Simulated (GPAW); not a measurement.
# TlCl (Pm-3m) in GPAW: convergence with k mesh

Aim: find how far k mesh must go before the results for TlCl settle, at PBE. This setting moves, with any that are tied to it; all else stays.

All numbers are computed with GPAW 26.7.0; they aren't measurements. Logs are shortened: lines on timing, memory, paths and dates and some standing lists are left out, and cuts for length are marked. The log counts tension as positive stress, the text compression.

### 1 The crystal as given

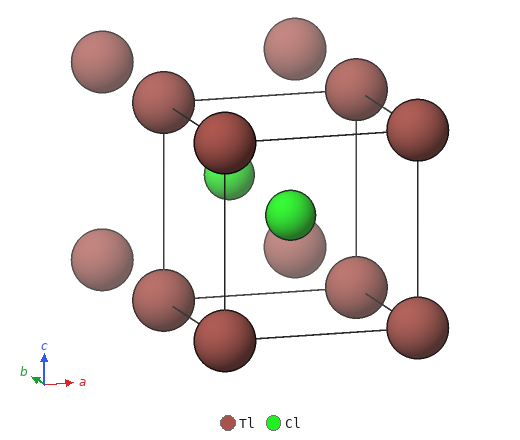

The structure, seen slightly off an axis (thallium brown, chlorine green).

### 2 With k mesh 2 × 2 × 2

run.py reads:

```python
from ase.dft.bandgap import bandgap
from ase.io import read, write
from ase.units import GPa
from gpaw import GPAW, PW

atoms = read('TlCl.xyz')

calc = GPAW(mode=PW(600),
            xc='PBE',
            kpts={'size': (2, 2, 2), 'gamma': True},
            occupations={'name': 'fermi-dirac', 'width': 0.05},
            nbands=19,
            convergence={'density': 1e-05, 'energy': 1e-05},
            maxiter=100,
            txt='gpaw.txt')
atoms.calc = calc
energy = atoms.get_potential_energy()
forces = atoms.get_forces()
stress = atoms.get_stress()
calc.write('gs.gpw')
write('result.traj', atoms)
print(f'Energy: {energy:.6f} eV')
print('Forces (eV/A):')
print(forces.round(4))
print('Stress (GPa):', (stress / GPa).round(3))
print('Fermi level:', round(calc.get_fermi_level(), 4), 'eV')
print(f'Gap: {bandgap(calc)[0]:.4f} eV, direct: {bandgap(calc, direct=True)[0]:.4f} eV')
```

TlCl.xyz reads:

```xyz
2
Lattice="3.8340000000 0.0000000000 0.0000000000 0.0000000000 3.8340000000 0.0000000000 0.0000000000 0.0000000000 3.8340000000" Properties=species:S:1:pos:R:3 pbc="T T T"
Tl     0.0000000000      0.0000000000      0.0000000000
Cl     1.9170000000      1.9170000000      1.9170000000
```

Potentials or basis: GPAW PAW data sets (gpaw-data 1.2.1), pw.

Command:

```bash
> OMP_NUM_THREADS=1 python run.py
```

It took 4.5 s on 1 thread of Arm Neoverse V1, shared host; peak memory 0.14 GiB.

What came out:

* Free energy: -5.8448 eV
* Pressure: 4.4 GPa
* Band gap on the k mesh: 1.92 eV, direct

### 3 With k mesh 3 × 3 × 3

run.py: that of step 2 with these lines changed.

```diff
@@ -9,3 +9,3 @@
             xc='PBE',
-            kpts={'size': (2, 2, 2), 'gamma': True},
+            kpts={'size': (3, 3, 3), 'gamma': True},
             occupations={'name': 'fermi-dirac', 'width': 0.05},
```

TlCl.xyz is that of step 2.

Potentials or basis: GPAW PAW data sets (gpaw-data 1.2.1), pw.

Command:

```bash
> OMP_NUM_THREADS=1 python run.py
```

Run time: 4.5 s. Hardware: 1 thread of Arm Neoverse V1, shared host; peak memory 0.14 GiB.

What came out:

```yaml
Free_energy: -6.2313 eV
Pressure: 1.0 GPa
Band_gap_on_the_k_mesh: 3.94 eV, direct
```

### 4 With k mesh 4 × 4 × 4

run.py: that of step 3 with these lines changed.

```diff
@@ -9,3 +9,3 @@
             xc='PBE',
-            kpts={'size': (3, 3, 3), 'gamma': True},
+            kpts={'size': (4, 4, 4), 'gamma': True},
             occupations={'name': 'fermi-dirac', 'width': 0.05},
```

TlCl.xyz is that of step 3.

Command:

```bash
> OMP_NUM_THREADS=1 python run.py
```

It took 7.8 s on 1 thread of Arm Neoverse V1, shared host; peak memory 0.15 GiB.

Results (log left out):

```yaml
Free_energy: -6.2273 eV
Pressure: 1.2 GPa
Band_gap_on_the_k_mesh: 2.02 eV, direct
```

### 5 With k mesh 5 × 5 × 5

run.py: that of step 4 with these lines changed.

```diff
@@ -9,3 +9,3 @@
             xc='PBE',
-            kpts={'size': (4, 4, 4), 'gamma': True},
+            kpts={'size': (5, 5, 5), 'gamma': True},
             occupations={'name': 'fermi-dirac', 'width': 0.05},
```

TlCl.xyz is that of step 4.

Command:

```bash
> OMP_NUM_THREADS=1 python run.py
```

Wall time 7.8 s (1 thread of Arm Neoverse V1, shared host); peak memory 0.15 GiB.

The run converged. Its results:

```yaml
Free_energy: -6.2350 eV
Pressure: 1.1 GPa
Band_gap_on_the_k_mesh: 2.87 eV, direct
```

### 6 With k mesh 6 × 6 × 6

run.py: that of step 5 with these lines changed.

```diff
@@ -9,3 +9,3 @@
             xc='PBE',
-            kpts={'size': (5, 5, 5), 'gamma': True},
+            kpts={'size': (6, 6, 6), 'gamma': True},
             occupations={'name': 'fermi-dirac', 'width': 0.05},
```

TlCl.xyz is that of step 5.

Potentials or basis: GPAW PAW data sets (gpaw-data 1.2.1), pw.

Command:

```bash
> OMP_NUM_THREADS=1 python run.py
```

Run time: 13 s. Hardware: 1 thread of Arm Neoverse V1, shared host; peak memory 0.16 GiB.

It converged, with:

- Free energy: -6.2343 eV
- Pressure: 1.1 GPa
- Band gap on the k mesh: 2.02 eV, direct

### 7 With k mesh 8 × 8 × 8

run.py: that of step 6 with these lines changed.

```diff
@@ -9,3 +9,3 @@
             xc='PBE',
-            kpts={'size': (6, 6, 6), 'gamma': True},
+            kpts={'size': (8, 8, 8), 'gamma': True},
             occupations={'name': 'fermi-dirac', 'width': 0.05},
```

TlCl.xyz is that of step 6.

Command:

```bash
> OMP_NUM_THREADS=1 python run.py
```

Run time: 21 s. Hardware: 1 thread of Arm Neoverse V1, shared host; peak memory 0.17 GiB.

The run converged. Its results:

| Item | Value |
| --- | --- |
| Free energy | -6.2346 eV |
| Pressure | 1.1 GPa |
| Band gap on the k mesh | 2.02 eV, direct |

### 8 With k mesh 9 × 9 × 9

run.py: that of step 7 with these lines changed.

```diff
@@ -9,3 +9,3 @@
             xc='PBE',
-            kpts={'size': (8, 8, 8), 'gamma': True},
+            kpts={'size': (9, 9, 9), 'gamma': True},
             occupations={'name': 'fermi-dirac', 'width': 0.05},
```

TlCl.xyz is that of step 7.

Potentials or basis: GPAW PAW data sets (gpaw-data 1.2.1), pw.

Command:

```bash
> OMP_NUM_THREADS=1 python run.py
```

gpaw.txt:

```text
__  _  _
 | _ |_)|_||  |
 |__||  | ||/\| - 26.7.0

Input parameters:
  mode=PW(ecut=600.0),
  convergence={'density': 1e-05, 'energy': 1e-05},
  kpts=MonkhorstPack(size=(9, 9, 9), gamma=True),
  maxiter=100,
  nbands=19,
  occupations=Occupations(name='fermi-dirac', width=0.05),
  xc=XC(name='PBE')

Diagonalizing LCAO Hamiltonian
Converting LCAO to pw mode
   .--------.
  /|        |
 * |        |
 | |  Cl    |
 | |        |
 | .--------.
 |/        /
 Tl-------*

Atoms  # Å, Bohr magnetons
|   | symbol |        x |        y |        z |    initial magnetic moments |
|---|--------|----------|----------|----------|-----------------------------|
| 0 |     Tl | 0.000000 | 0.000000 | 0.000000 | ( 0.0000,  0.0000,  0.0000) |
| 1 |     Cl | 1.917000 | 1.917000 | 1.917000 | ( 0.0000,  0.0000,  0.0000) |

Unit cell  # Å
| periodic |        x |        y |        z |  lengths |    angles |
|----------|----------|----------|----------|----------|-----------|
|      yes | 3.834000 | 0.000000 | 0.000000 | 3.834000 | 90.000000 |
|      yes | 0.000000 | 3.834000 | 0.000000 | 3.834000 | 90.000000 |
|      yes | 0.000000 | 0.000000 | 3.834000 | 3.834000 | 90.000000 |

Number of symmetries: 48
Symmetry operations  # r_c * U_cc + t_c -> r_c
|    | kind |            matrix            |
|----|------|------------------------------|
|  0 |  E   |  1, 0, 0,  0, 1, 0,  0, 0, 1 |
|  1 |  σ   |  1, 0, 0,  0, 1, 0,  0, 0,-1 |
|  2 |  σ   |  1, 0, 0,  0, 0, 1,  0, 1, 0 |
|  3 |  C4  |  1, 0, 0,  0, 0, 1,  0,-1, 0 |
|  4 |  C4  |  1, 0, 0,  0, 0,-1,  0, 1, 0 |
|  5 |  σ   |  1, 0, 0,  0, 0,-1,  0,-1, 0 |
|  6 |  σ   |  1, 0, 0,  0,-1, 0,  0, 0, 1 |
|  7 |  C2  |  1, 0, 0,  0,-1, 0,  0, 0,-1 |
|  8 |  σ   |  0, 1, 0,  1, 0, 0,  0, 0, 1 |
|  9 |  C2  |  0, 1, 0,  1, 0, 0,  0, 0,-1 |
| 10 |  C3  |  0, 1, 0,  0, 0, 1,  1, 0, 0 |
| 11 |  S6  |  0, 1, 0,  0, 0, 1, -1, 0, 0 |
| 12 |  S6  |  0, 1, 0,  0, 0,-1,  1, 0, 0 |
| 13 |  C3  |  0, 1, 0,  0, 0,-1, -1, 0, 0 |
| 14 |  C4  |  0, 1, 0, -1, 0, 0,  0, 0, 1 |
| 15 |  S4  |  0, 1, 0, -1, 0, 0,  0, 0,-1 |
| 16 |  C3  |  0, 0, 1,  1, 0, 0,  0, 1, 0 |
| 17 |  S6  |  0, 0, 1,  1, 0, 0,  0,-1, 0 |
| 18 |  σ   |  0, 0, 1,  0, 1, 0,  1, 0, 0 |
| 19 |  C4  |  0, 0, 1,  0, 1, 0, -1, 0, 0 |
| 20 |  C2  |  0, 0, 1,  0,-1, 0,  1, 0, 0 |
| 21 |  S4  |  0, 0, 1,  0,-1, 0, -1, 0, 0 |
| 22 |  S6  |  0, 0, 1, -1, 0, 0,  0, 1, 0 |
| 23 |  C3  |  0, 0, 1, -1, 0, 0,  0,-1, 0 |
| 24 |  S6  |  0, 0,-1,  1, 0, 0,  0, 1, 0 |
| 25 |  C3  |  0, 0,-1,  1, 0, 0,  0,-1, 0 |
| 26 |  C4  |  0, 0,-1,  0, 1, 0,  1, 0, 0 |
| 27 |  σ   |  0, 0,-1,  0, 1, 0, -1, 0, 0 |
| 28 |  S4  |  0, 0,-1,  0,-1, 0,  1, 0, 0 |
| 29 |  C2  |  0, 0,-1,  0,-1, 0, -1, 0, 0 |
| 30 |  C3  |  0, 0,-1, -1, 0, 0,  0, 1, 0 |
| 31 |  S6  |  0, 0,-1, -1, 0, 0,  0,-1, 0 |
| 32 |  C4  |  0,-1, 0,  1, 0, 0,  0, 0, 1 |
| 33 |  S4  |  0,-1, 0,  1, 0, 0,  0, 0,-1 |
| 34 |  S6  |  0,-1, 0,  0, 0, 1,  1, 0, 0 |
| 35 |  C3  |  0,-1, 0,  0, 0, 1, -1, 0, 0 |
| 36 |  C3  |  0,-1, 0,  0, 0,-1,  1, 0, 0 |
| 37 |  S6  |  0,-1, 0,  0, 0,-1, -1, 0, 0 |
| 38 |  σ   |  0,-1, 0, -1, 0, 0,  0, 0, 1 |
| 39 |  C2  |  0,-1, 0, -1, 0, 0,  0, 0,-1 |
| 40 |  σ   | -1, 0, 0,  0, 1, 0,  0, 0, 1 |
| 41 |  C2  | -1, 0, 0,  0, 1, 0,  0, 0,-1 |
| 42 |  C2  | -1, 0, 0,  0, 0, 1,  0, 1, 0 |
| 43 |  S4  | -1, 0, 0,  0, 0, 1,  0,-1, 0 |
| 44 |  S4  | -1, 0, 0,  0, 0,-1,  0, 1, 0 |
| 45 |  C2  | -1, 0, 0,  0, 0,-1,  0,-1, 0 |
| 46 |  C2  | -1, 0, 0,  0,-1, 0,  0, 0, 1 |
| 47 |  i   | -1, 0, 0,  0,-1, 0,  0, 0,-1 |

BZ-sampling:
  Number of BZ points: 729
  Number of IBZ points: 35

  Monkhorst-Pack size: [9, 9, 9]
  Monkhorst-Pack shift: [0, 0, 0]

K-points  # in reciprocal-cell coordinates
|     |                                coordinates |     weight |
|-----|--------------------------------------------|------------|
|   0 | (  0.00000000,   0.00000000,   0.00000000) | 0.00137174 |
|   1 | (  0.11111111,   0.00000000,   0.00000000) | 0.00823045 |
|   2 | (  0.11111111,   0.11111111,   0.00000000) | 0.01646091 |
|   3 | (  0.11111111,   0.11111111,   0.11111111) | 0.01097394 |
|   4 | (  0.22222222,   0.00000000,   0.00000000) | 0.00823045 |
|   5 | (  0.22222222,   0.11111111,   0.00000000) | 0.03292181 |
|   6 | (  0.22222222,   0.11111111,   0.11111111) | 0.03292181 |
|   7 | (  0.22222222,   0.22222222,   0.00000000) | 0.01646091 |
|   8 | (  0.22222222,   0.22222222,   0.11111111) | 0.03292181 |
|   9 | (  0.22222222,   0.22222222,   0.22222222) | 0.01097394 |
| ... |                                            |            |
|  34 | (  0.44444444,   0.44444444,   0.44444444) | 0.01097394 |

Plane wave coefficients: 1896
Cutoff: 600.0 eV

Spin-components: 1 (collinear spins)
Bands:           19
Projectors:      11
Spin-degeneracy: 2
Datatype:        complex128

Parallelization:
  kpt:    1
  domain: 1
  band:   1

Density:
  Valence electrons: 20.0
  Components: 1
  Grid points: [24 24 24]
  Charge: 0.0  # |e|

Potential:
  Grid points: [24 24 24]

species:
  Tl:
    name:    Thallium
    Z:       81.0
    valence: 13
    core:    68
    charge:  0.0  # [|e|]
    compensation charges:
      type: gauss
      rc: 0.38  # [Å]
      lmax: 2
    cutoffs:
      filter: 2.11  # [Å]
      core: 2.55  # [Å]
    projectors
    | kind |    occ | energy [eV] | rcut [Å] |
    |------|--------|-------------|----------|
    |   6s |  2.000 |      -9.493 |    1.212 |
    |   6p |  1.000 |      -2.379 |    1.270 |
    |   5d | 10.000 |     -15.517 |    1.191 |
    |    s |        |      17.718 |    1.212 |
    |    p |        |      24.832 |    1.270 |
    |    d |        |      11.695 |    1.191 |

    Using partial waves for Tl as LCAO basis

  Cl:
    name:    Chlorine
    Z:       17.0
    valence: 7
    core:    10
    charge:  0.0  # [|e|]
    compensation charges:
      type: gauss
      rc: 0.25  # [Å]
      lmax: 2
    cutoffs:
      filter: 1.40  # [Å]
      core: 1.49  # [Å]
    projectors
    | kind |    occ | energy [eV] | rcut [Å] |
    |------|--------|-------------|----------|
    |   3s |  2.000 |     -20.689 |    0.794 |
    |   3p |  5.000 |      -8.594 |    0.794 |
    |    s |        |       6.523 |    0.794 |
    |    p |        |      18.617 |    0.794 |
    |    d |        |       0.000 |    0.794 |

    Using partial waves for Cl as LCAO basis

Reference energy: -562599.929667  # eV

eigensolver:
  PPCG
  Converge bands: occupied
  niter=2

density mixing:
  MSR1-Mixer
  Pratt-step length: 0.05
  Maximum mixing coefficient: 0.75
  Old densities: 10
  SVD Regularization: 0.005
  Good broyden scale: 1.0
  Trust region scale: 1.0
  Backstep threshold: 4.0
  History deletion threshold: 6.0
  Fourier metric: weight=20.0, sigma=0.015

occupation numbers:
  Fermi-Dirac:
    width: 0.0500  # eV

poisson solver:
  ecut: 4800.0  # eV

xc functional:
  name: PBE with 2 nearest neighbor stencil

convergence criteria:
- Maximum integral of absolute [dens]ity change: 1e-05 electrons / valence electron
- Maximum [total energy] change in last 3 cyles: 1e-05 eV / valence electron
- Maximum integral of absolute [eigenst]ate change: 4e-08 eV^2 / valence electron
maximum number of iterations: 100

SCF iterations
|iter     | |      energy | eigst |  dens |
|---------|-|-------------|-------|-------|
|iter:   1| |   -6.591242 | -0.79 |       |
|iter:   2| |   -6.513548 | -2.45 | -1.31 |
|iter:   3| |   -6.235808 | -1.91 | -1.35 |
|iter:   4| |   -6.234339 | -3.80 | -1.87 |
|iter:   5| |   -6.234612 | -4.34 | -2.26 |
|iter:   6| |   -6.234653 | -5.75 | -3.12 |
|iter:   7| |   -6.234662c| -6.62 | -3.53 |
|iter:   8| |   -6.234662c| -7.91c| -4.61 |
|iter:   9| |   -6.234662c| -8.11c| -5.21c|

Converged in 9 steps
Energy contributions relative to reference atoms: (reference = -562599.929667)

Energy contributions:
  Kinetic:          12.596149
  Coulomb:         -13.027059
  Zero:              0.069263
  External:          0.000000
  Xc:               -5.873015
  Entropy:          -0.000000
  Spinorbit:         0.000000
  ----------------------------
  Free energy:      -6.234662
  Extrapolated:     -6.234662

dipole moment: (-15.884893, -15.884893, -15.884893)  # |e|*Ang

Fermi level: 4.220
Eigenvalues  # (at kpt = [0.000, 0.000, 0.000])
| band index |      eig [eV] | occ [0-2] |
|------------|---------------|-----------|
|          0 |       -10.508 |     2.000 |
|        ... |               |           |
|          2 |        -6.653 |     2.000 |
|          3 |        -6.411 |     2.000 |
|          4 |        -6.411 |     2.000 |
|          5 |        -6.411 |     2.000 |
|          6 |        -1.234 |     2.000 |
|          7 |         1.744 |     2.000 |
[... 9 lines left out ...]
|         17 |        17.192 |     0.000 |
|         18 |        17.192 |     0.000 |

Gap: 2.320 eV
Transition (v -> c):
  (s=0, k=20, n=9, [0.44, 0.00, 0.00]) -> (s=0, k=20, n=10, [0.44, 0.00, 0.00])
No difference between direct/indirect transitions

Forces  # eV/Ang
|        x |        y |        z |
|----------|----------|----------|
| -0.00000 | -0.00000 | -0.00000 |  # Tl   0
|  0.00000 |  0.00000 |  0.00000 |  # Cl   1

Stress tensor  # eV/Ang^3
|         x |         y |         z |
|-----------|-----------|-----------|
| -0.007087 |  0.000000 |  0.000000 |
|  0.000000 | -0.007087 |  0.000000 |
|  0.000000 |  0.000000 | -0.007087 |

# Writing to gs.gpw (mode='')
```

stdout:

```text
Energy: -6.234662 eV
Forces (eV/A):
[[-0. -0. -0.]
 [ 0.  0.  0.]]
Stress (GPa): [-1.135 -1.135 -1.135  0.     0.     0.   ]
Fermi level: 4.2199 eV
Gap: 2.3197 eV, direct: 2.3197 eV
```

Run time: 21 s. Hardware: 1 thread of Arm Neoverse V1, shared host; peak memory 0.17 GiB.

Results:

- Free energy: -6.2347 eV
- Pressure: 1.1 GPa
- Band gap on the k mesh: 2.32 eV, direct

### 9 The series at a glance

| k mesh | energy less the tightest run, at zero smearing (meV/atom) | pressure (GPa) | gap on the mesh (eV) | SCF cycles | CPU time (s) | peak memory (GiB) |
| --- | --- | --- | --- | --- | --- | --- |
| 2 × 2 × 2 | 194.92 | 4.35 | 1.924 | 9 | 4.5 | 0.14 |
| 3 × 3 × 3 | 1.70 | 1.01 | 3.940 | 9 | 4.5 | 0.14 |
| 4 × 4 × 4 | 3.68 | 1.23 | 2.020 | 9 | 7.8 | 0.15 |
| 5 × 5 × 5 | -0.19 | 1.12 | 2.871 | 9 | 7.8 | 0.15 |
| 6 × 6 × 6 | 0.20 | 1.14 | 2.024 | 9 | 13 | 0.16 |
| 8 × 8 × 8 | 0.03 | 1.14 | 2.025 | 9 | 21 | 0.17 |
| 9 × 9 × 9 | 0.00 | 1.14 | 2.320 | 9 | 21 | 0.17 |

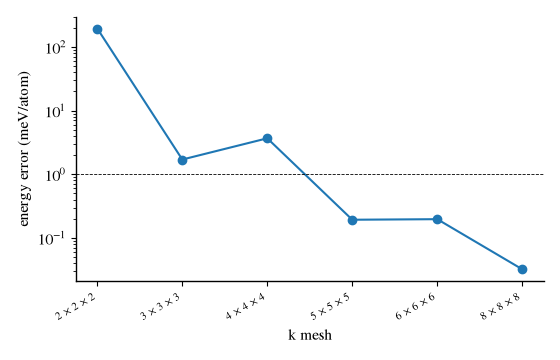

Size of the energy error against the tightest run, which is left out; errors under 0.01 meV/atom are drawn at 0.01, and the dashed line marks 1 meV/atom.

Against the tightest run, the energy stays within 1 meV/atom from 5 × 5 × 5 on; the pressure stays within 0.1 GPa from 4 × 4 × 4 on. Not settled before the last step: the gap on the mesh (to 0.01 eV). Meshes of other sizes hit other points, so gaps and Fermi surfaces needn't settle smoothly. The tightest run that finished is the yardstick and may itself not be fully converged.

Caveats: spin-orbit coupling is left out, which moves the levels of the heavy elements; an odd mesh through Γ misses points on the zone boundary, where band edges often lie.
